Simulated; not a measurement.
System: SnO, space group P4/nmm (No. 129).

Structure:
```cif
data_structure
_symmetry_space_group_name_H-M 'P 1'
_symmetry_Int_Tables_number 1
_cell_length_a 3.8020
_cell_length_b 3.8020
_cell_length_c 4.8360
_cell_angle_alpha 90.000
_cell_angle_beta 90.000
_cell_angle_gamma 90.000
_cell_volume 69.91
loop_
_atom_site_label
_atom_site_type_symbol
_atom_site_fract_x
_atom_site_fract_y
_atom_site_fract_z
_atom_site_occupancy
Sn1 Sn 0.00000 0.50000 0.23850 1
Sn2 Sn 0.50000 0.00000 0.76150 1
O1 O 0.00000 0.00000 0.00000 1
O2 O 0.50000 0.50000 0.00000 1
```

Method: periodic Kohn-Sham DFT of a crystal at fixed atoms, scaled to the stated factor times the given cell; pressure positive in compression. Level: PBE.

- method: frozen-core PAW
- relativity: scalar
- k mesh: 8×8×6
- occupations: Fermi–Dirac
- smearing width: 0.01 eV
- wave cutoff: 420 eV
- PAW set: soft_2

V(given) is 17.48 Å³/atom.

Describe the result: the pressure and largest field gradient Vzz against V/V(given). The V/V(given) takes the values 0.96, 0.99, 1.02, 1.06.

The pressure falls from 8.735 GPa at V/V(given) 0.96 to −1.123 GPa at 1.06, and changes sign near 1.05. The largest field gradient Vzz rises from −18.238 1e21 V/m² at V/V(given) 0.96 to −16.526 1e21 V/m² at 1.06.

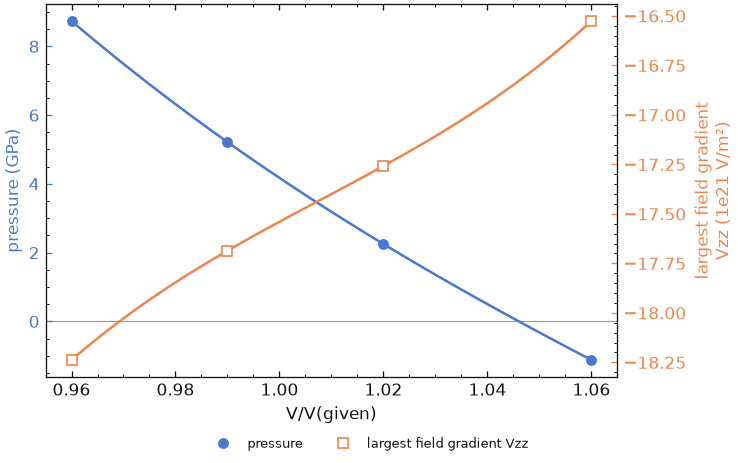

Limits of the calculation: field gradient without spin-orbit coupling on heavy atoms; no gap: field gradients move with the k mesh; small gap, it may come from the mesh; the atomic fractions, and in a volume scan the shape, are frozen while scaling, which makes layered, chain and framework solids too stiff.

Run times: 4 timed runs behind this (inputs of 4 atoms) took 5.7 to 7 s of wall time each, on one thread of Intel Xeon Platinum 8488C (Sapphire Rapids). Launch command: `dft run input.yaml --threads 1 --pin off --max-ram 4096MiB --backend cpu --events-out ev --progress --plain --runs-dir out`. The hosts were shared with other jobs. The program was a development build.
